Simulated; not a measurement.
## Energy of PbSe along a strain of the cell

System: PbSe (I4/mmm, 2 atoms in the cell).
Method: DFT, PBEsol, all-electron LAPW, Dirac equation with spin-orbit coupling; levels at fixed fractional wave vectors of a strained or displaced cell.

The 6 runs differ only in the geometry, by a strain of the cell at fixed fractional positions. Against run 4, the strain is εxx = η, εyy = η and εzz = −0.17 η. The structure derives from an entry of the Crystallography Open Database.

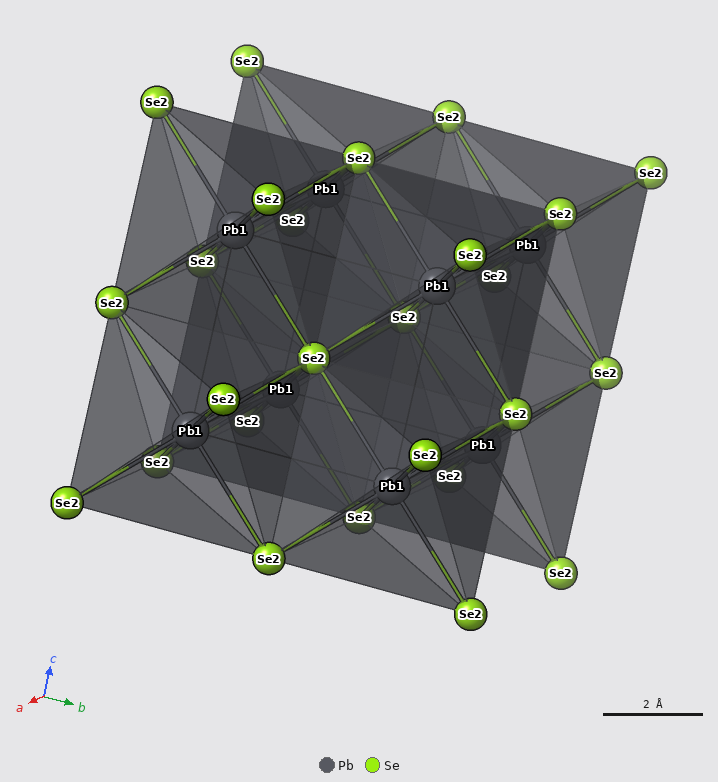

Figure 1. The structure of run 4 (polyhedral view of the reduced cell, seen slightly off an axis; polyhedra are completed across the faces of the cell; atoms are numbered from 1 in the order of the input).

### Input of run 4
```yaml
crystal:
  lattice:
    - [3.06634633038, 3.06634633038, 0.0]
    - [-3.06634633038, 3.06634633038, 0.0]
    - [0.0, 3.06634633038, 3.04899124535]
  atoms:
    - { symbol: Pb, position: [0.0, 0.0, 0.0] }
    - { symbol: Se, position: [0.5, 0.5, 0.0] }
kpoints:
  mp_grid: { grid: [10, 10, 10] }
scf:
  occupations: { method: fermi_dirac, width: 0.01 }
  convergence: { dr2_threshold: 1.0e-10 }
hamiltonian:
  xc: pbesol
  pseudopotentials: { kind: all_electron, lapw: { basis_error: 0.0005 } }
magnetization:
  noncollinear: true
  spin_orbit: true
output:
  forces: true
  stress: true
  eigenstates:
    kpoints:
      - [0.0, 0.0, 0.0]
      - [0.5, 0.0, 0.0]
      - [0.0, 0.5, 0.5]
      - [0.0, -0.5, 0.0]
      - [0.5, 0.0, 0.5]
      - [-0.200302152, -0.200302152, 0.0]
      - [-0.200302152, 0.200302152, 0.200302152]
      - [0.0, -0.400604303, -0.200302152]
      - [-0.200302152, -0.200302152, -0.400604303]
      - [-0.200302152, 0.200302152, -0.200302152]
      - [-0.400604303, 0.0, -0.200302152]
      - [-0.5, -0.5, -0.5]
      - [-0.5, 0.5, 0.0]
      - [0.0, 0.0, -0.5]
  eigenvalues: true
```

Command:
```bash
dft run input.yaml --threads 1 --pin off --max-ram 3072MiB --backend cpu --events-out ev --progress --plain --runs-dir out
```

Run 2 differs from it as follows:
```diff
-    - [3.06634633038, 3.06634633038, 0.0]
-    - [-3.06634633038, 3.06634633038, 0.0]
-    - [0.0, 3.06634633038, 3.04899124535]
+    - [3.02057996724, 3.02057996724, 0.0]
+    - [-3.02057996724, 3.02057996724, 0.0]
+    - [0.0, 3.02057996724, 3.05680492314]
```

### Results, with one run withheld

```csv
run,strain parameter η (%),"free energy per atom, from the lowest run given (meV)",pressure (GPa)
1,−2.4880,8.07,1.73
2,−1.4922,?,?
3,−0.9947,0.00,0.07
4,0.0000,1.29,−0.86
5,0.4971,3.71,−1.29
6,1.4910,11.75,−2.05
```

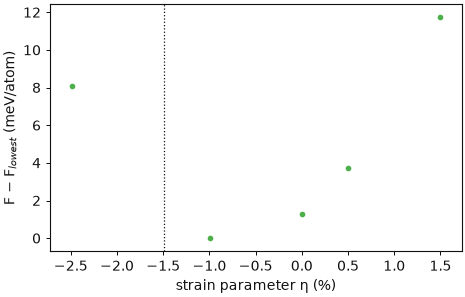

Figure 2. Free energy per atom of the runs given; the dotted line marks run 2.

Estimate the energy of run 2 from the others.

A cubic polynomial in the coordinate, fitted to the 5 runs given, misses them by under 0.01 meV per atom. With x = η + 0.2989, it reads F = 0.38616 + 2.2985 x + 2.4385 x² − 0.098141 x³ (meV per atom). At run 2 it gives 1.28 meV per atom, and the run itself gives 1.28. The fit has its minimum at η = −0.7575 %.

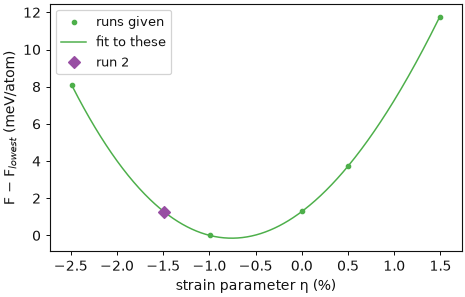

Figure 3. The fit and the withheld run.

### Output, shortened to warnings, some set-up lines, iterations and results (run 2)
```
Basis set: ecut = 211.18103629937866 eV, 395 PW (Γ), exchange–correlation at level 2
Symmetry: 16 space group operations + 16 with time reversal
k-points: 102 of 1000
Initial density: superposition of atomic densities (chi_scale 0.1, normalization cell, long waves kept (reshape's long-wave potential 0.00 eV rms))
[...]
SCF iter   1: F=—  HF=-635271.689748 eV  |F-HF|=—  |Δ(HF+E_count)|=         —  Δρ=2.14e-2  dr2=5.98e-1  dr2_m=0.00e0 (ungated)  ethr=9.97e-4  |M|=0.00e0 ∫|m|=0.00e0 μB  …
SCF iter   2: F=—  HF=-635271.498589 eV  |F-HF|=—  |Δ(HF+E_count)|=   1.91e-1  Δρ=7.85e-3  dr2=6.78e-2  dr2_m=0.00e0 (ungated)  ethr=9.97e-4  |M|=0.00e0 ∫|m|=0.00e0 μB  …
SCF iter   3: F=—  HF=-635271.486811 eV  |F-HF|=—  |Δ(HF+E_count)|=   1.18e-2  Δρ=3.17e-3  dr2=7.45e-3  dr2_m=0.00e0 (ungated)  ethr=1.13e-4  |M|=0.00e0 ∫|m|=0.00e0 μB  …
SCF iter   4: F=—  HF=-635271.487052 eV  |F-HF|=—  |Δ(HF+E_count)|=   2.40e-4  Δρ=6.87e-4  dr2=2.89e-4  dr2_m=0.00e0 (ungated)  ethr=4.82e-7  |M|=0.00e0 ∫|m|=0.00e0 μB  …
SCF iter   5: F=—  HF=-635271.487156 eV  |F-HF|=—  |Δ(HF+E_count)|=   1.04e-4  Δρ=5.68e-5  dr2=1.92e-6  dr2_m=0.00e0 (ungated)  ethr=4.82e-7  |M|=0.00e0 ∫|m|=0.00e0 μB  …
SCF iter   6: F=—  HF=-635271.487157 eV  |F-HF|=—  |Δ(HF+E_count)|=   1.45e-6  Δρ=5.97e-6  dr2=1.42e-8  dr2_m=0.00e0 (ungated)  ethr=3.20e-9  |M|=0.00e0 ∫|m|=0.00e0 μB  …
SCF iter   7: F=—  HF=-635271.487157 eV  |F-HF|=—  |Δ(HF+E_count)|=   1.63e-8  Δρ=2.61e-6  dr2=2.20e-9  dr2_m=0.00e0 (ungated)  ethr=2.37e-11  |M|=0.00e0 ∫|m|=0.00e0 μB  …
SCF iter   8: F=—  HF=-635271.487157 eV  |F-HF|=—  |Δ(HF+E_count)|=   1.40e-9  Δρ=9.32e-7  dr2=2.85e-10  dr2_m=0.00e0 (ungated)  ethr=9.50e-12 (applied; sched 3.67e-12)  …
SCF iter   9: F=-635271.487157 eV  HF=-635271.487157 eV  |F-HF|=2.33e-10  |Δ(HF+E_count)|=  9.31e-10  Δρ=1.35e-7  dr2=9.54e-12  dr2_m=0.00e0 (ungated)  ethr=9.24e-12 …
SCF 1 converged in 9 iterations: F = -635271.487157 eV  dr2 = 9.54e-12
NSCF: frozen V_eff on 14 k-points
SCF converged after 9 iterations
Magnetization: |M| = 0.0000 μB,  M = (+0.0000, +0.0000, +0.0000) μB
Absolute magnetization: 0.0000 μB (∫|m|)
  site 0: m = (+0.0000, +0.0000, +0.0000) μB, |m| = 0.0000 μB  (R = 1.59 Å)
  site 1: m = (+0.0000, +0.0000, +0.0000) μB, |m| = 0.0000 μB  (R = 1.43 Å)
Free energy (F): -635271.487157 eV
Harris-Foulkes:  -635271.487157 eV  (|F-HF|=2.33e-10)
Internal energy: -635271.487157 eV  (E = F + TS)
E sigma→0 (E₀):  -635271.487157 eV
Fermi energy:    11.969927 eV
--- Per-component energies (eV) ---
  E_band       = -3833.611869
  E_kinetic    = 729443.950513
  E_xc         = -12816.207073
  E_electrostatic = -1351899.230597  (all electrons and nuclei)
  E_smearing   = -0.000000  (= −TS)
  E_closure    = 0.000000  (closes the sum)
  E_atoms      = -635262.571242  (free atoms, spherical and without spin; not in F)
  Σ components = -635271.487157   (vs F -635271.487157, Δ=0.00e0)
  Basis errors (estimates in eV, not in F): energy 1.8e-4 per atom: plane waves 1.7e-4 (9.1e-5 summed), levels above the bands 0.0e0, relativity 5.1e-8, radial functions 1.7e-5, core shells 2.7e-8; eigenvalues (radial functions only) 3.0e-6; not estimated: angular momenta, meshes, grids; target …
--- Forces (eV/Å), atoms counted from 1 ---
  atom   1  Pb    -0.00000000     0.00000000     0.00000000
  atom   2  Se    -0.00000000    -0.00000000     0.00000000
  max |Σ_I F_I| component: 7.57e-27 eV/Å
--- Stress (GPa, compression-positive) ---
        1.080027       0.000000       0.000000
        0.000000       1.080027       0.000000
        0.000000       0.000000      -0.390150
  P = ⅓ Tr σ = 0.5900 GPa (5.900 kbar)
```

Time and hardware: 6 timed runs behind this (inputs of 2 atoms) needed 2.6 to 2.9 min of wall time each (median 2.7 min), on one thread of Intel Xeon 6975P-C (Granite Rapids). The hosts were shared, and the program was a development build.
